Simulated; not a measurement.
# WN2: geometry relaxation

System: WN2 (R-3m, 9 atoms in the cell).
Method: DFT PBE+D3(BJ), scalar-relativistic, plane waves, PAW, no spin polarisation.

The structure derives from an entry of the Crystallography Open Database. It belongs to a series of runs on one base structure; here: 0 of 3 W sites taken by Cr, cell and atoms relaxed.

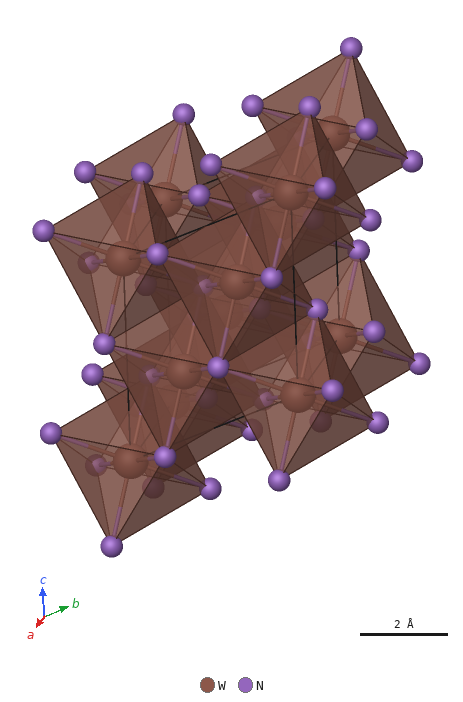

Figure 1. The starting structure (polyhedral view of the cell of the calculation, seen slightly off an axis; polyhedra are completed across the faces of the cell).

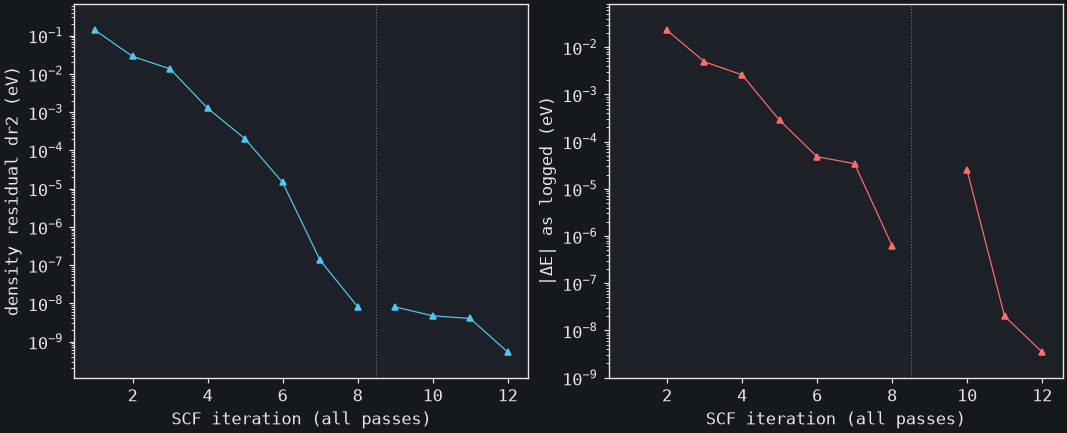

Figure 2. Convergence of the self-consistent field: density residual dr2 and size of the energy change against the SCF iteration. The dotted lines part the SCF passes of the relaxation: geometry steps, rejected trials and re-solves on a re-selected basis. The passes take 8 and 4 iterations.

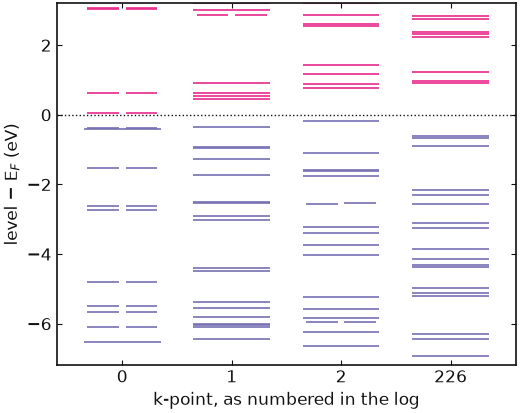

Figure 3. Kohn–Sham levels near the Fermi level (dotted) at the few k-points that the log prints; levels within 0.02 eV of each other stand side by side. Among these points the highest filled and lowest empty levels are 0.22 eV apart; the gap on the full mesh, 0.09 eV, has an edge at a point that isn't printed.

These pictures come from the run below.

Input:
```yaml
crystal:
  lattice:
    - [1.5029559733, -0.8677320358, -4.742640482]
    - [4.50886792, -2.6031961074, 0.0]
    - [0.0, -5.2063922148, 0.0]
  atoms:
    - { symbol: W, position: [0.0, 0.6666666667, 0.6666666667] }
    - { symbol: W, position: [0.0, 0.3333333333, 0.3333333333] }
    - { symbol: W, position: [0.0, 0.0, 0.0] }
    - { symbol: "N", position: [0.2194087734, 0.9268637422, 0.6666666667] }
    - { symbol: "N", position: [0.2194087734, 0.5935304089, 0.3333333333] }
    - { symbol: "N", position: [0.2194087734, 0.2601970755, 0.0] }
    - { symbol: "N", position: [0.7805912266, 0.4064695911, 0.6666666667] }
    - { symbol: "N", position: [0.7805912266, 0.0731362578, 0.3333333333] }
    - { symbol: "N", position: [0.7805912266, 0.7398029245, 0.0] }
basis:
  ecutwfc: 420
kpoints:
  mp_grid: { grid: [8, 10, 10] }
hamiltonian:
  xc: pbe
  dispersion: d3bj
scf:
  occupations: { method: gaussian, width: 0.1 }
output:
  forces: true
  stress: true
  eigenvalues: true
relax:
  adjacent_minimum: "off"
  f_tol: 0.015
  max_steps: 60
  cell: { stress_tol: 0.15 }
```

Launch command:
```bash
dft run input.yaml --threads 2 --pin off --max-ram 5120MiB --backend cpu --events-out ev --progress --plain --runs-dir out
```

Log:
```
Engine: dft, x86_64-unknown-linux-gnu
Pseudopotentials: kind: paw
Pseudopotential: W, paw, valence charge 14, recommended cutoff 420 eV (normal), W.paw
Pseudopotential: N, paw, valence charge 5, recommended cutoff 420 eV (normal), N.paw
Functional definition: PBE
  parameter kappa = 0.804
  parameter beta = 0.06672455060314922
  exchange = pbe_x(kappa = kappa, mu = beta*pi^2/3)
  correlation = pbe_c(beta = beta)
Crystal: 9 atoms, lattice volume = 111.333 Å³
Basis set: ecut = 420 eV, 2155 PW (Γ), exchange–correlation on 72×72×72 points (8 copies of the dense FFT grid, shifted against one another)
Bands: 45, of which v1, the nominal top of the filled ones, is band 36 counted from 1 (35 counted from 0)
Symmetry: 12 space group operations
Space group: R-3m (ITA 166), of the structure as read, at distance tolerance 4.8e-5 Å
k-points: 227 of 800
Non-local potential: W, projectors of the file, l = 0: 3, l = 1: 2, l = 2: 2, l = 3: 1
Non-local potential: N, projectors of the file, l = 0: 2, l = 1: 2, l = 2: 1
PAW form: soft (Blöchl's): semilocal exchange-correlation on the pseudo side does not see the compensation charge
PAW one-centre angular grid: W, 590 points (default); XC on 64 Gauss nodes
PAW one-centre angular grid: N, 110 points (default); XC on 64 Gauss nodes
Initial density: superposition of atomic densities (neutral atoms: chi_scale 0, normalization atom), corrected by the library's trained network
Initial wavefunctions: pseudopotential atomic-orbital guess
Functional: x = pbe(κ = 0.804, μ = 0.2195149727645171), c = pbe(β = 0.06672455060314922)
SCF iter   1: F=—  HF=-33459.485351 eV  |F-HF|=—  |Δ(HF+E_count)|=         —  Δρ=1.05e-2  dr2=1.38e-1  ethr=1.77e-3  ⟨swp⟩=7.1  Hψ=43597  notcnv=0
preconditioner: auto → Resta (q_TF=auto, 2.537 Å⁻¹)  ε∞=9.1  [insulator: Δε(μ)=0.206 eV  Ē_g=8.592 eV  σ=0.100 eV  W_gap=0.85  n_scr=26 (ndim 8)  ℏωp=24.4 eV  f_vac=0.063  D(μ)=0.12/eV (n_scr^D=0)  ε∞_Penn≈9.1]
SCF iter   2: F=—  HF=-33459.462510 eV  |F-HF|=—  |Δ(HF+E_count)|=   2.28e-2  Δρ=5.60e-3  dr2=2.85e-2  ethr=1.92e-4  ⟨swp⟩=2.1  Hψ=14302  notcnv=0  defer=1
preconditioner: auto → Kerker (q_TF=auto, 2.537 Å⁻¹)  [metal: Δε(μ)=0.089 eV  Ē_g=8.544 eV  σ=0.100 eV  W_gap=0.47  n_scr=26 (ndim 8)  ℏωp=24.4 eV  f_vac=0.064  D(μ)=0.38/eV (n_scr^D=0)]
SCF iter   3: F=—  HF=-33459.457619 eV  |F-HF|=—  |Δ(HF+E_count)|=   4.89e-3  Δρ=2.35e-3  dr2=1.35e-2  ethr=3.96e-5  ⟨swp⟩=2.0  Hψ=13361  notcnv=0  defer=1
SCF iter   4: F=—  HF=-33459.455028 eV  |F-HF|=—  |Δ(HF+E_count)|=   2.59e-3  Δρ=8.48e-4  dr2=1.26e-3  ethr=1.87e-5  ⟨swp⟩=2.0  Hψ=13176  notcnv=0  defer=1
SCF iter   5: F=—  HF=-33459.455311 eV  |F-HF|=—  |Δ(HF+E_count)|=   2.83e-4  Δρ=3.99e-4  dr2=1.99e-4  ethr=1.75e-6  ⟨swp⟩=2.0  Hψ=14917  notcnv=0  defer=1
SCF iter   6: F=—  HF=-33459.455359 eV  |F-HF|=—  |Δ(HF+E_count)|=   4.79e-5  Δρ=1.12e-4  dr2=1.44e-5  ethr=2.76e-7  ⟨swp⟩=2.0  Hψ=14367  notcnv=0  defer=1
SCF iter   7: F=—  HF=-33459.455393 eV  |F-HF|=—  |Δ(HF+E_count)|=   3.40e-5  Δρ=1.16e-5  dr2=1.33e-7  ethr=2.00e-8  ⟨swp⟩=2.0  Hψ=14883  notcnv=0  defer=1
SCF iter   8: F=-33459.455394 eV  HF=-33459.455394 eV  |F-HF|=3.93e-8  |Δ(HF+E_count)|=   6.27e-7  Δρ=2.86e-6  dr2=8.13e-9  ethr=1.39e-10  ⟨swp⟩=11.1  Hψ=47749  notcnv=0
SCF 1 converged in 8 iterations: F = -33459.455394 eV  dr2 = 8.13e-9
  greatest PAW one-centre occupation: 1.000 electrons in one spin orbital (limit 2), on the W atom at site 2 (counted from 0), in its partial waves of l = 0
relax step   1: F+E_penalty+E_count = -33459.45539401 eV  Δ(F+E_penalty+E_count) = +0.000e0 eV  max|allowed force component| = 1.626e-3 eV/Å  Δτ_max = 0.0000 Å  P = +0.015 GPa  Ω = 111.333 Å³  (8 SCF iters, dr2 threshold 1.00e-7 eV, accepted)
Initial density: handed on by an earlier stage of this run
Initial wavefunctions: pseudopotential atomic-orbital guess (no wavefunctions were taken with the density)
iter 1 solved again at ethr=1.54e-7 eV; its pass at ethr=3.10e-3 eV (dr2=1.11e-4 eV) is discarded
SCF iter   1: F=—  HF=-33459.455369 eV  |F-HF|=—  |Δ(HF+E_count)|=         —  Δρ=2.92e-6  dr2=8.03e-9  ethr=1.54e-7  ⟨swp⟩=4.0  Hψ=72929  notcnv=0
eigensolver tolerance schedule: the retry pair's looser diagonalisation over-reported the residual by 13841.19 of it (diagonalisation noise at 2.22 of the residual, at the tolerance the schedule requests for it); recorded, not acted on — ethr = c·dr2/N_el stays at c = 1.0e-1
preconditioner: auto → Kerker (q_TF=auto, 2.537 Å⁻¹)  [metal: Δε(μ)=0.086 eV  Ē_g=8.546 eV  σ=0.100 eV  W_gap=0.45  n_scr=26 (ndim 8)  ℏωp=24.4 eV  f_vac=0.058  D(μ)=0.40/eV (n_scr^D=0)]
SCF iter   2: F=—  HF=-33459.455394 eV  |F-HF|=—  |Δ(HF+E_count)|=   2.48e-5  Δρ=2.13e-6  dr2=4.70e-9  ethr=1.12e-11  ⟨swp⟩=4.0  Hψ=29172  notcnv=0
SCF iter   3: F=—  HF=-33459.455394 eV  |F-HF|=—  |Δ(HF+E_count)|=   2.00e-8  Δρ=1.78e-6  dr2=4.00e-9  ethr=6.52e-12  ⟨swp⟩=2.5  Hψ=15992  notcnv=0
SCF iter   4: F=-33459.455394 eV  HF=-33459.455394 eV  |F-HF|=1.67e-10  |Δ(HF+E_count)|=   3.49e-9  Δρ=7.12e-7  dr2=5.31e-10  ethr=1.13e-12  ⟨swp⟩=5.2  Hψ=45196  notcnv=0
SCF 2 converged in 4 iterations: F = -33459.455394 eV  dr2 = 5.31e-10
relax step   2: F+E_penalty+E_count = -33459.45539401 eV  Δ(F+E_penalty+E_count) = -5.595e-9 eV  max|allowed force component| = 1.639e-3 eV/Å  Δτ_max = 0.0000 Å  P = +0.015 GPa  Ω = 111.333 Å³  stress off target by 3.55e-2 GPa  SCF on the basis re-selected at this cell (its energy is not comparable with the rows above)  (4 SCF iters)
basis re-selected at this cell: Δ(F+E_penalty+E_count) = -5.595e-9 eV, ΔP = +0.000 GPa vs the last step (what re-selecting the basis moved, of the pressure what is left beyond the Pulay correction that the steps carried, after the strain that the cell walked since its last selection, with what the two solves' SCF thresholds leave and, on support functions, any second-order correction that the steps lacked; it is no measure of the basis error at this ecutwfc). This SCF's stress stands 3.55e-2 GPa from its target on what of the cell is left free (relax.cell.stress_tol is 1.50e-1 GPa) and its largest allowed force component is 1.64e-3 eV/Å (relax.f_tol is 1.50e-2 eV/Å): within both
SCF converged after 4 iterations
Free energy (F): -33459.455394 eV
Harris-Foulkes:  -33459.455394 eV  (|F-HF|=1.67e-10)
Internal energy: -33459.453411 eV  (E = F + TS)
E sigma→0 (E₀):  -33459.454402 eV
Entropy (-TS):   -0.001983 eV (-0.220 meV/atom)
Fermi energy:    11.483818 eV
--- Per-component energies (eV) ---
  E_band       = -643.838190
  E_kinetic    = 2122.412173
  E_local      = -5229.033807  (includes V_loc(G=0)·N_el)
  E_nonlocal   = 269.387606
  E_hartree    = 1922.680847
  E_xc         = -1157.203629
  E_vxc        = -1168.533081  (∫ρ·V_xc dr)
  E_paw        = -26446.044883  (= ΣΔE_a)
  E_vpaw       = -483.433036  (= ΣTr[D̂ρ^β])
  E_aug_tail   = 0.000311  (compensation charges beyond the density's cutoff)
  E_ewald      = -4939.355152
  E_disp       = -2.296878  (pairwise vdW)
  E_smearing   = -0.001983  (= −TS)
  E_closure    = -0.000000  (closes the sum)
  Σ components = -33459.455394   (vs F -33459.455394, Δ=0.00e0)
--- Forces (eV/Å), atoms counted from 1 ---
  atom   1  W      0.00000000     0.00000000    -0.00000000
  atom   2  W      0.00000000    -0.00000000     0.00000000
  atom   3  W      0.00000000     0.00000000     0.00000000
  atom   4  N      0.00001802    -0.00001040    -0.00163905
  atom   5  N      0.00001802    -0.00001040    -0.00163905
  atom   6  N      0.00001802    -0.00001040    -0.00163905
  atom   7  N     -0.00001802     0.00001040     0.00163905
  atom   8  N     -0.00001802     0.00001040     0.00163905
  atom   9  N     -0.00001802     0.00001040     0.00163905
  max |Σ_I F_I| component: 2.31e-18 eV/Å
--- Stress (GPa, compression-positive) ---
        0.035281      -0.000286      -0.000509
       -0.000286       0.034951       0.000294
       -0.000509       0.000294      -0.024618
  P = ⅓ Tr σ = 0.0152 GPa (0.152 kbar)
--- Band table (eV; the first three rows and the last of 227) ---
  k-point 0: bands = ["-63.8374", "-63.7926", "-63.7926", "-28.2922", "-28.2922", "-28.2922", "-28.2922", "-28.0309", "-27.8994", "-27.8994", "-27.8338", "-27.8338", "-5.1194", "-2.5483", "-2.5483", "-2.5478", "-2.5478", "-1.3463", "4.9679", "5.4026", "5.4026", "5.8087", "5.8087", "6.0054", "6.0054", "6.6966", "6.6966", "8.7403", "8.7403", "8.8654", "8.8654", "9.9592", "9.9592", "11.0663", "11.1114", "11.1114", "11.5232", "11.5232", "12.1170", "12.1170", "14.5241", "14.5241", "14.5635", "14.5635", "14.7400"]
  k-point 1: bands = ["-63.8361", "-63.7933", "-63.7932", "-28.3577", "-28.3480", "-28.2214", "-28.2147", "-28.0271", "-27.9015", "-27.9011", "-27.8563", "-27.8388", "-5.0392", "-2.7888", "-2.7164", "-2.4167", "-2.3215", "-1.4198", "5.0375", "5.3941", "5.4371", "5.4642", "5.6887", "5.9375", "6.1108", "7.0066", "7.0913", "8.4729", "8.5671", "8.9515", "8.9852", "9.7431", "10.2122", "10.5404", "10.5662", "11.1437", "11.9523", "12.0384", "12.1223", "12.3967", "14.3444", "14.3533", "14.5014", "14.6826", "14.7518"]
  k-point 2: bands = ["-63.8324", "-63.7957", "-63.7945", "-28.4138", "-28.3713", "-28.1496", "-28.1297", "-28.0164", "-27.9198", "-27.9083", "-27.9050", "-27.8537", "-4.8070", "-3.0673", "-2.8014", "-2.4522", "-2.0739", "-1.6206", "4.8516", "5.2360", "5.5327", "5.5479", "5.6453", "5.9128", "6.2441", "7.4605", "7.7572", "8.1039", "8.2485", "8.9365", "8.9472", "9.7276", "9.8713", "9.8927", "10.3869", "11.3059", "12.2671", "12.3816", "12.6590", "12.9093", "14.0409", "14.0823", "14.3551", "14.6879", "14.7792"]
  k-point 226: bands = ["-63.8173", "-63.8045", "-63.8009", "-28.4266", "-28.3564", "-28.1737", "-27.9868", "-27.9856", "-27.9725", "-27.9338", "-27.9235", "-27.9113", "-3.7777", "-3.3953", "-3.2412", "-2.3912", "-2.3536", "-2.0280", "4.5445", "5.0323", "5.1986", "6.2863", "6.3619", "6.5114", "7.1127", "7.1760", "7.3482", "7.6248", "8.2260", "8.3874", "8.9186", "9.1794", "9.3368", "10.5932", "10.8260", "10.8864", "12.4118", "12.4686", "12.7078", "13.7055", "13.8042", "13.8542", "14.2246", "14.3134", "15.0174"]
--- Relaxed structure (1 steps of the walk, 1 accepted, 1 SCFs on fresh bases) ---
  F+E_penalty+E_count = -33459.45539401 eV   max|allowed force component| = 1.639e-3 eV/Å   (the final SCF, on the basis selected at the relaxed cell)
  cell:  # Å, volume = 111.3332 Å³
    - [1.5029559733110274, -0.8677320357809002, -4.742640482]
    - [4.508867920020582, -2.603196107364351, -1.084979851508275e-22]
    - [-2.0582054723741294e-11, -5.206392214764351, 7.922485377158699e-12]
  atoms:
    - { symbol: W, position: [-2.0194839173657902e-28, 0.6666666666666666, 0.6666666666666666] }
    - { symbol: W, position: [-1.0097419586828951e-28, 0.3333333333333333, 0.3333333333333333] }
    - { symbol: W, position: [-0.0, 0.0, 0.0] }
    - { symbol: N, position: [0.21940877340000006, 0.9268637421999998, 0.6666666666666666] }
    - { symbol: N, position: [0.21940877340000003, 0.5935304088666666, 0.33333333333333337] }
    - { symbol: N, position: [0.2194087734, 0.2601970755333333, -8.851163419948608e-18] }
    - { symbol: N, position: [0.7805912266, 0.4064695911333334, 0.6666666666666666] }
    - { symbol: N, position: [0.7805912265999999, 0.07313625780000005, 0.33333333333333337] }
    - { symbol: N, position: [0.7805912266, 0.7398029244666665, -3.257732434725223e-17] }
```

Trajectory as extended XYZ (Å, eV, eV/Å), 2 frames, from step=1 to step=2:
```
9
Lattice="1.5030 -0.8677 -4.7426 4.5089 -2.6032 0.0000 0.0000 -5.2064 0.0000" Properties=species:S:1:pos:R:3:forces:R:3 step=1 energy=-33459.45539 pressure_GPa=0.01
W     3.0059   -5.2064    0.0000    0.0000   0.0000   0.0000
W     1.5030   -2.6032    0.0000    0.0000   0.0000   0.0000
W     0.0000    0.0000    0.0000    0.0000   0.0000   0.0000
N     4.5089   -6.0741   -1.0406    0.0000   0.0000  -0.0016
N     3.0059   -3.4709   -1.0406    0.0000   0.0000  -0.0016
N     1.5030   -0.8677   -1.0406    0.0000   0.0000  -0.0016
N     3.0059   -5.2064   -3.7021    0.0000   0.0000   0.0016
N     1.5030   -2.6032   -3.7021    0.0000   0.0000   0.0016
N     4.5089   -2.6032   -3.7021    0.0000   0.0000   0.0016
9
Lattice="1.5030 -0.8677 -4.7426 4.5089 -2.6032 0.0000 0.0000 -5.2064 0.0000" Properties=species:S:1:pos:R:3:forces:R:3 step=2 energy=-33459.45539 pressure_GPa=0.02
W     3.0059   -5.2064    0.0000    0.0000   0.0000   0.0000
W     1.5030   -2.6032    0.0000    0.0000   0.0000   0.0000
W     0.0000    0.0000    0.0000    0.0000   0.0000   0.0000
N     4.5089   -6.0741   -1.0406    0.0000   0.0000  -0.0016
N     3.0059   -3.4709   -1.0406    0.0000   0.0000  -0.0016
N     1.5030   -0.8677   -1.0406    0.0000   0.0000  -0.0016
N     3.0059   -5.2064   -3.7021    0.0000   0.0000   0.0016
N     1.5030   -2.6032   -3.7021    0.0000   0.0000   0.0016
N     4.5089   -2.6032   -3.7021    0.0000   0.0000   0.0016
```

Results in brief:

```csv
quantity,value
outcome,converged
space group (tolerance 0.01 Å),R-3m (166)
electrons treated,72
free energy,−33459.4554 eV
Fermi energy,11.484 eV
gap on the k-point mesh,0.09 eV
pressure,0.02 GPa
final volume,111.33 Å³
largest force (length of the vector) at the end,0.002 eV/Å
final cell,"a = 5.050 Å, b = 5.206 Å, c = 5.206 Å, α = 60.00°, β = 80.11°, γ = 69.90°"
hardware,"2 threads of Intel Xeon @ 2.50GHz (Skylake/Cascade Lake), 32 GiB of memory available, shared host"
wall time,100 s (CPU time 3.3 min)
peak memory,1 GiB
```

Notes:

Spin–orbit coupling is left out, which matters for W.
